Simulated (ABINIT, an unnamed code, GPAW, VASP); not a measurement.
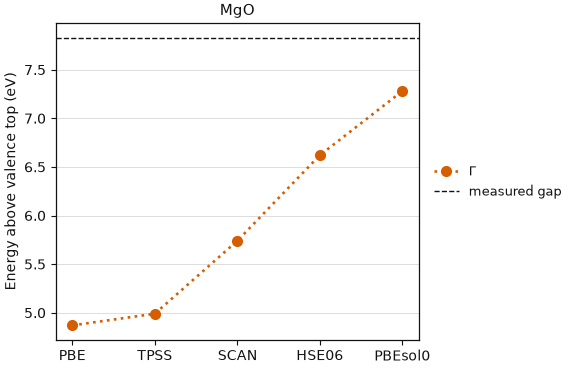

Lowest conduction level at Γ, counted from the valence-band top at Γ, by several methods on one cell of rocksalt MgO, space group Fm-3m, 2 atoms in the primitive cell; cubic a = 4.194 Å. All runs are without spin-orbit coupling and carry no moments. The cell is at 7 GPa in PBE. The dashed line is the measured gap, 7.83 eV (arXiv:0908.1581).

```
 method  program  Γ (eV)
    PBE  unnamed    4.87
   TPSS     GPAW    4.99
   SCAN   ABINIT    5.74
  HSE06  unnamed    6.62
PBEsol0  unnamed    7.28
```

One method is left out: G0W0@PBE. Predict its row. It was run as: PBE, VASP PAW PBE potentials, release 64 (Mg_GW, O_GW), 6×6×6 k mesh, 500 eV cutoff, Gaussian smearing of 0.01 eV (VASP), G0W0 with GW iterations 1, cutoff of the response function 200 eV, frequency points 50 and empty bands 118.

Answer. It starts from PBE, whose row gives 4.87 eV at Γ in another program. G0W0@PBE gives 7.53 eV at Γ, which is +2.66 eV from PBE at Γ.

How far does each method lie from the measured gap?

Answer. The misses are −2.96 eV for PBE, −2.84 eV for TPSS, −2.09 eV for SCAN, −1.21 eV for HSE06, −0.55 eV for PBEsol0 and −0.30 eV for G0W0@PBE. G0W0@PBE is closest on these settings. The measured value also holds zero-point and thermal shifts, which these runs lack.

How do the methods rank at Γ?

Answer. From low to high: PBE 4.87, TPSS 4.99, SCAN 5.74, HSE06 6.62, PBEsol0 7.28, G0W0@PBE 7.53 eV.

Settings. PBE: unnamed-code PAW, 11×11×11 k mesh, 420 eV cutoff, Fermi-Dirac smearing of 0.05 eV (unnamed code). TPSS: GPAW PAW data sets (gpaw-data 1.2.1), 11×11×11 k mesh, 800 eV cutoff, Fermi-Dirac smearing of 0.05 eV (GPAW 26.7.0). SCAN: JTH PAW PBE v2.0, 11×11×11 k mesh, 762 eV cutoff, Fermi-Dirac smearing of 0.05 eV (ABINIT 10.8.3 (patched build)). HSE06: unnamed-code PAW, 6×6×6 k mesh, 420 eV cutoff, Fermi-Dirac smearing of 0.05 eV (unnamed code). PBEsol0: unnamed-code PAW, 6×6×6 k mesh, 420 eV cutoff, Fermi-Dirac smearing of 0.05 eV (unnamed code).

These are six of the 41 methods that were run on this cell. The runs come from different programs and meshes, which adds differences of its own. The cell is a database's computed one. TPSS, SCAN, HSE06 and PBEsol0: the PAW data sets were made with another functional. LDA, GGA and most meta-GGA functionals understate gaps. HSE06 and PBEsol0: the k mesh is coarse, so the values aren't converged, least of all with exact exchange. G0W0@PBE: the k mesh is coarse, so the values aren't converged. G0W0@PBE: bands, screening cutoff and mesh are small and nothing is extrapolated, so the quasiparticle values aren't converged. The GW values are at finite bands, cutoffs and mesh, short of the basis limit.

Wall times with 2 atoms in the input, where recorded: PBE single point in the unnamed code, 2 s on one thread; PBEsol0 band structure in the unnamed code, 41 s on 2 threads; HSE06 band structure in the unnamed code, 50 s on 2 threads. The times give a sense of scale, and aren't a controlled comparison. The hosts were shared with other jobs. The unnamed code was a development build.
